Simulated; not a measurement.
Structure data:

```
Hf S
1.0
     3.35549    0.00000    0.00000
    -1.67775    2.90594    0.00000
     0.00000    0.00000    5.16294
Hf S
1 2
Cartesian
  0.0000 0.0000 0.0000
  1.6777 0.9686 3.6690
  0.0000 1.9373 1.4939
```

Q: Summarise the structure in words.

A: Formula: HfS$_{2}$. It takes space group P-3m1 (No. 164) on a primitive hexagonal lattice. The arrangement is known as cadmium iodide (CdI₂, 1T) type. It has 3 atoms to the cell (1 Hf, 2 S). Hf bonds to six S in an octahedral arrangement at 2.45 Å. The coordination shell of S holds three Hf in a trigonal pyramidal arrangement at 2.45 Å. Some metal-metal contacts may not be counted. The contacts within bonding distance build HfS2 layers parallel to (001).

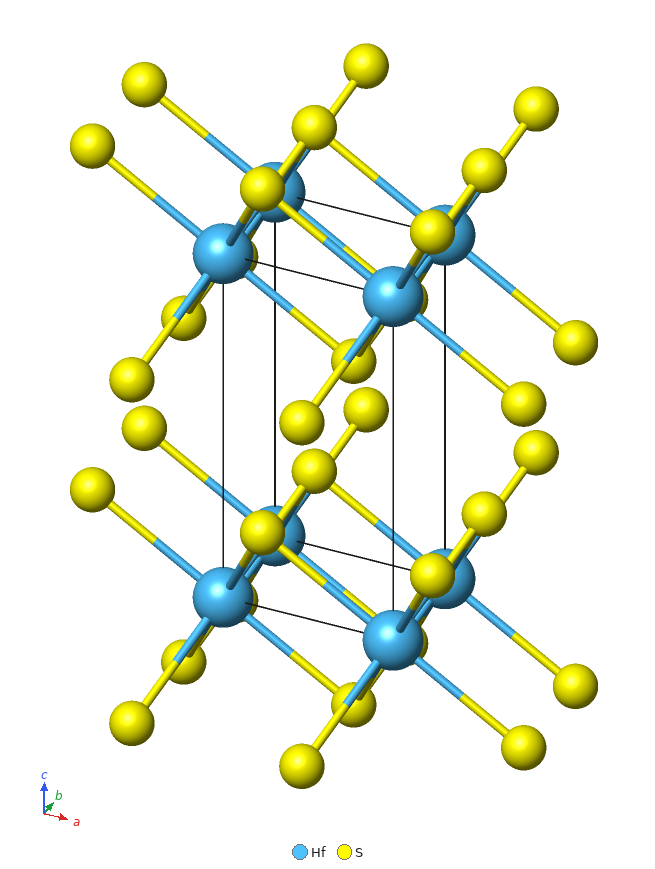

View slightly off an axis, drawn as a ball-and-stick model. Thin lines show the conventional unit cell, with boundary atoms drawn in all their periodic places. Atoms outside the box are added where they are bonded to one inside. Colours: hafnium blue, sulfur yellow.

It goes back to a structure listed in the Materials Project. The cell was then strained or its atoms displaced on purpose. It went into a calculation with the program.

Timing: the LDA phonon run behind this needed 2.8 min on one thread of AMD EPYC 7R43 (Zen 3), with a peak memory of 1.4 GiB. Command: `dft run input.yaml --threads 1 --pin off --max-ram 3072MiB --backend cpu --events-out ev --progress --plain --runs-dir out`. The host was shared, so the time is rough. The program was a development build.
